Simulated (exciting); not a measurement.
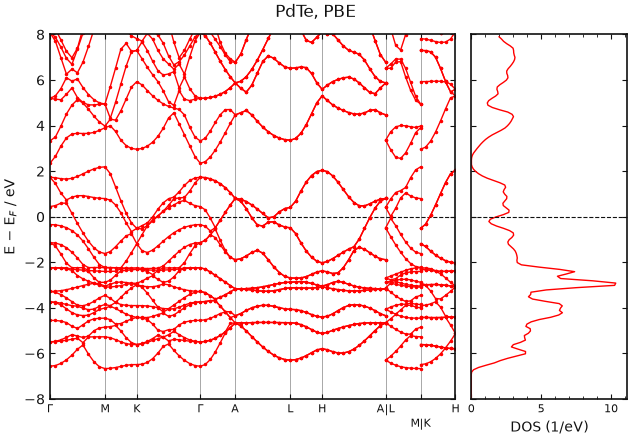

Band structure and density of states. Energies are counted from the Fermi level.

### Which Bravais lattice do the labels of the path belong to?

A hexagonal (primitive) lattice: the path Γ–M–K–Γ–A–L–H–A|L–M|K–H runs through the special points of its Brillouin zone.

Structure: NiAs-type PdTe, space group P6_3/mmc (No. 194), 4 atoms in the cell; a = 4.152 Å, c = 5.672 Å (hexagonal axes).

Method: PBE, all-electron LAPW+lo, shipped species files, valence relativity iora*, no spin polarisation, no spin-orbit coupling, 7×7×5 k mesh, Fermi-Dirac smearing of 0.05 eV (exciting sodium).

### Is there a gap at the Fermi level?

A metal: bands cross the Fermi level along this path.

### Which levels at A lie nearest to the Fermi level?

At A the nearest levels lie 1.89 eV below and 0.80 eV above the Fermi level.

### What is the density of states at the Fermi level?

The density of states at the Fermi level is about 1.9 per eV and cell (mean within 0.25 eV), or 0.47 per atom.

Spin-orbit coupling is left out, which matters for Te. Bands are joined in order of energy, so crossings between the computed points show as kinks or gaps.

Cost: the PBE band structure behind this (4 atoms in its input) took 9.1 min of wall time on one thread of Arm Neoverse V1. The command was `OMP_NUM_THREADS=1 exciting_smp`. The host was shared with other jobs.
